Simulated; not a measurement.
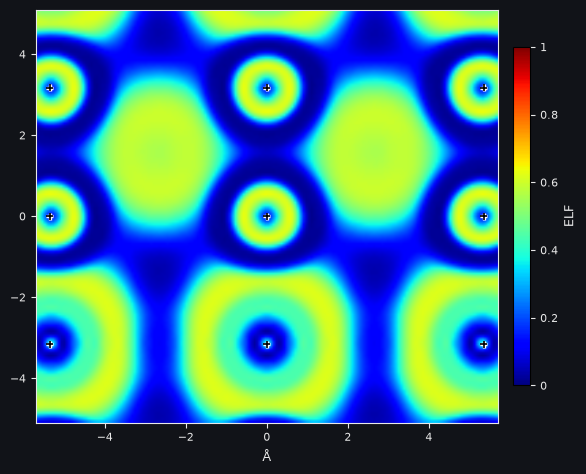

The electron localisation function on a plane through atoms (crosses mark nuclei in the plane).

The calculation used an electronic-structure code, DFT PBE+D3(BJ), scalar-relativistic, plane waves, PAW.

Candidates:
A. Na3Bi, a = 5.35 Å, b = 5.35 Å, c = 9.49 Å, α = 90.00°, β = 90.00°, γ = 120.00°. Space group P6₃/mmc.
B. WSe2, a = 3.28 Å, b = 3.28 Å, c = 12.79 Å, α = 90.00°, β = 90.00°, γ = 120.00°. Space group P6₃/mmc.
C. LiFeP, a = 3.63 Å, b = 3.63 Å, c = 5.72 Å, α = 90.00°, β = 90.00°, γ = 90.00°. Space group P4/nmm; a generated structure, not necessarily the stable one; computed without spin polarisation.

Which system is this?

Candidate A: Na3Bi on the (100) plane of the conventional cell, which holds Na and Bi. Na–Bi (3.16 Å): the ELF reaches about 0.60 near the midpoint.

Timing: 3 timed runs behind this (inputs of 6 to 8 atoms) took 5.9 to 61 s of wall time each, on 2 to 4 threads of Intel Xeon at 2.7 GHz. The hosts were shared, and the program was a development build.
